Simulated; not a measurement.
Al$_{8}$As$_{8}$H: several calculations on one system

Part 1: Relaxation

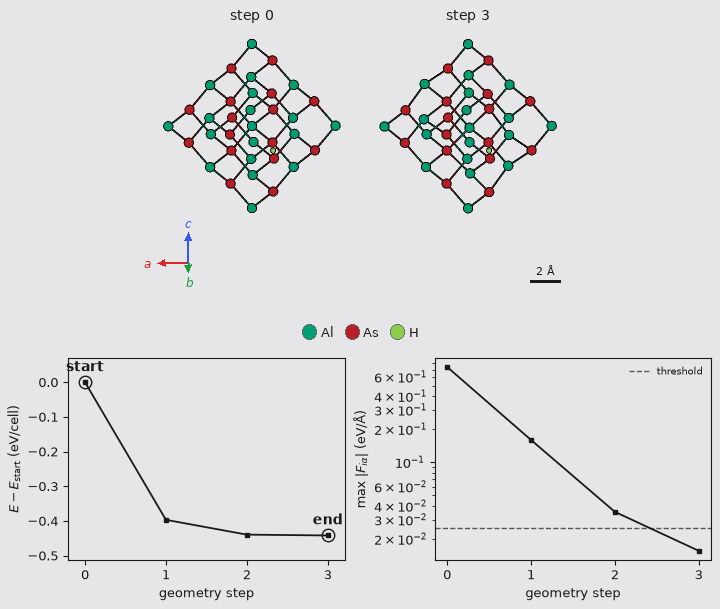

First and last geometry of a relaxation of a defect cell of composition Al8As8H (coarse preliminary run), with the history of the run. The picture is a ball-and-stick view of the atoms within 5.8 Å of the atom that moves most (axes of the conventional cell (4 times the calculation's cell) (origin shifted)), seen from a free direction. Lengths and directions refer to the drawn axes.

Case: H interstitial, charge +0, atoms relaxed at the host's cell.

All numbers below come from DFT PBE, scalar-relativistic, plane waves, PAW. (plane-wave cutoff 420 eV; k-point mesh 1 × 1 × 1; occupations gaussian; smearing width 0.01 eV; collinear spin; atoms relaxed in a fixed cell; force threshold 0.025 eV/Å; at most 45 steps)

> What do the curves and the structures tell?

It converged. The largest moves, 0.18 Å, are those of Al atoms. By element the largest moves are Al 0.18 Å, As 0.04 Å. H stays in place. The lattice vectors keep their values. Some distances before and after: Al–As 2.480 → 2.657 Å, Al–As 2.480 → 2.450 Å, Al–As 2.480 → 2.500 Å. Among the angles between lasting bonds that change: Al–As–Al 109.5° → 100.1°, As–Al–As 109.5° → 104.8°, As–Al–As 109.5° → 113.7°. Over 3 geometry steps the energy falls by 0.442 eV per cell of the calculation. The largest force component goes from 0.74 to 0.016 eV/Å.

Limits of the set-up: the k-point mesh may be coarse for a cell with partly filled bands; the periodic images lie only 8.1 Å apart, so the values are limited by the cell's size.

Part 2: Relaxation

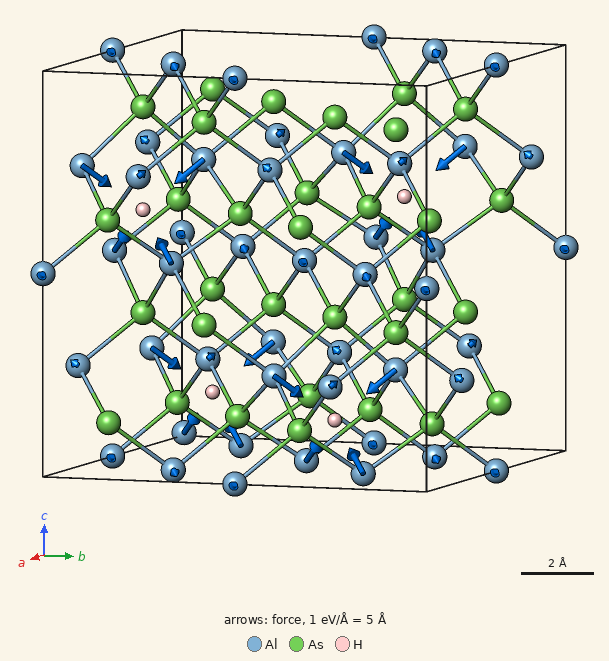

Starting geometry of a defect cell of composition Al8As8H (cell charge +1) (coarse preliminary run) with the computed forces as blue arrows. A ball-and-stick model of the conventional cell (4 times the calculation's cell), seen slightly off an axis. Lengths and directions refer to the drawn axes.

Case: H interstitial, charge +1, atoms relaxed at the host's cell.

These are results of an electronic-structure code, DFT PBE, scalar-relativistic, plane waves, PAW, not measurements.

Input file:
```yaml
crystal:
  lattice:
    - [0.0, 5.7279123196, -5.7279123196]
    - [5.7279123196, 5.7279123196, 0.0]
    - [5.7279123196, 0.0, -5.7279123196]
  atoms:
    - { symbol: Al, position: [0.0029151995, -0.0009717332, 0.4990282668] }
    - { symbol: Al, position: [-0.008883613, 0.491116387, 0.526650839] }
    - { symbol: Al, position: [0.4990282668, -0.0009717332, 0.4990282668] }
    - { symbol: Al, position: [0.4990282668, 0.5029151995, 0.4990282668] }
    - { symbol: Al, position: [-0.008883613, 0.026650839, 0.991116387] }
    - { symbol: Al, position: [-0.008883613, 0.491116387, 0.991116387] }
    - { symbol: Al, position: [0.4990282668, -0.0009717332, 1.0029151995] }
    - { symbol: Al, position: [0.526650839, 0.491116387, 0.991116387] }
    - { symbol: As, position: [0.1285458949, 0.1214541051, 0.1285458949] }
    - { symbol: As, position: [0.125, 0.625, 0.125] }
    - { symbol: As, position: [0.6214541051, 0.1214541051, 0.1285458949] }
    - { symbol: As, position: [0.6214541051, 0.6285458949, 0.1285458949] }
    - { symbol: As, position: [0.1285458949, 0.1214541051, 0.6214541051] }
    - { symbol: As, position: [0.1285458949, 0.6285458949, 0.6214541051] }
    - { symbol: As, position: [0.625, 0.125, 0.625] }
    - { symbol: As, position: [0.6214541051, 0.6285458949, 0.6214541051] }
    - { symbol: H, position: [0.875, 0.375, 0.875] }
  host:
    lattice:
      - [0.0, 2.8639561598, 2.8639561598]
      - [2.8639561598, 0.0, 2.8639561598]
      - [2.8639561598, 2.8639561598, 0.0]
    atoms:
      - { symbol: Al, position: [0.0, 0.0, 0.0] }
      - { symbol: As, position: [0.75, 0.75, 0.75] }
total_charge: 1
basis:
  ecutwfc: 420
  xc_grid: 2
kpoints:
  mp_grid: { grid: [1, 1, 1], shift: [0.0, 0.0, 0.0] }
hamiltonian:
  xc: pbe
scf:
  occupations: { method: gaussian, width: 0.01 }
output:
  forces: true
  stress: false
  eigenvalues: true
  charged_corrections:
    defect_position: [0.875, 0.375, 0.875]
    epsilon: [[11.5641, 0.0, 0.0], [0.0, 11.5641, 0.0], [0.0, 0.0, 11.5641]]
relax:
  adjacent_minimum: "off"
  f_tol: 0.025
  max_steps: 45
```

Launched with:
```bash
dft run input.yaml --threads 4 --pin off --max-ram 8192MiB --backend cpu --events-out ev --progress --plain --runs-dir out
```

Is this structure relaxed? If not, where do the atoms go?

Answer. It isn't relaxed: the largest force vector, on Al atoms, is 0.23 eV/Å. The atoms end up moving mostly along the starting forces (cosine between the two patterns 1.00). The largest moves, 0.078 Å, are those of Al2, Al5, Al6 and Al8. Al2 goes along [1 −1 −1]. By element the largest moves are Al 0.078 Å, As 0.015 Å. H stays in place. The lattice vectors keep their values. Near-neighbour distances that change, for instance: Al2–As10 2.657 → 2.734 Å, Al1–As15 2.500 → 2.480 Å, Al2–As13 2.453 → 2.445 Å. Bond angles that change, for instance: Al2–As14–Al6 100.1° → 96.1°, As10–Al2–As13 104.8° → 102.8°. The energy falls by 37.6 meV per cell of the calculation in 3 accepted moves (4 points after the start). The largest force component goes from 0.13 to 0.021 eV/Å. 1 step only repeated the SCF at the same geometry.

Limits of the set-up: the k-point mesh may be coarse for a cell with partly filled bands; the periodic images lie only 8.1 Å apart, so the values are limited by the cell's size; the cell is charged, on a uniform background, and energies carry no finite-size correction.

Part 3: Defect

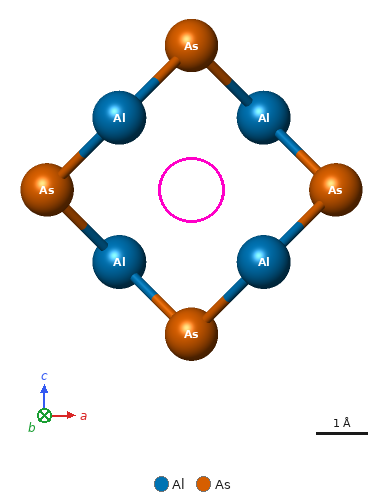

Perfect AlAs. A ball-and-stick model of the atoms within 4.6 Å of one point, in a slice 5.0 Å thick across the line of sight, seen along the b axis.

Theory: DFT PBE, scalar-relativistic, plane waves, PAW. Settings: plane-wave cutoff 420 eV; k-point mesh 1 × 1 × 1; occupations gaussian; smearing width 0.01 eV; no spin polarisation. The cell is small and the k-mesh coarse, so the numbers are rough. A uniform background neutralises the charged cell. The axes drawn are those of the host's conventional cell.

An extra hydrogen atom is put between the host's atoms (an interstitial) at the ringed place, in charge state −1. The supercell has 16 sites, and the atoms are relaxed at the host's cell.

Predict the relaxed surroundings of the defect.

The H atom starts at a place that has, in the undisturbed host, about 4 Al at 2.48 Å, 6 As at 2.86 Å around it and ends with 4 Al at 2.37 Å. Of the host's atoms, an aluminium atom moves furthest from its site, by 0.11 Å.

The relaxed defect, seen from the same direction:

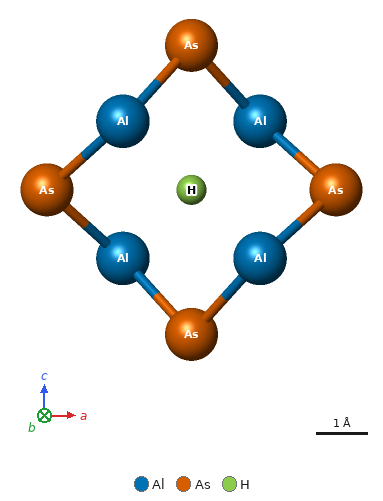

Wall times, where recorded: PBE single point (16 atoms), 0.91 s; PBE relaxation (3 runs, 17 atoms), 3.5 to 9.4 s each. They ran on 4 threads of Arm Neoverse V2. Each time covers all that its run computed. The machines were shared with other jobs. The program was a development build.
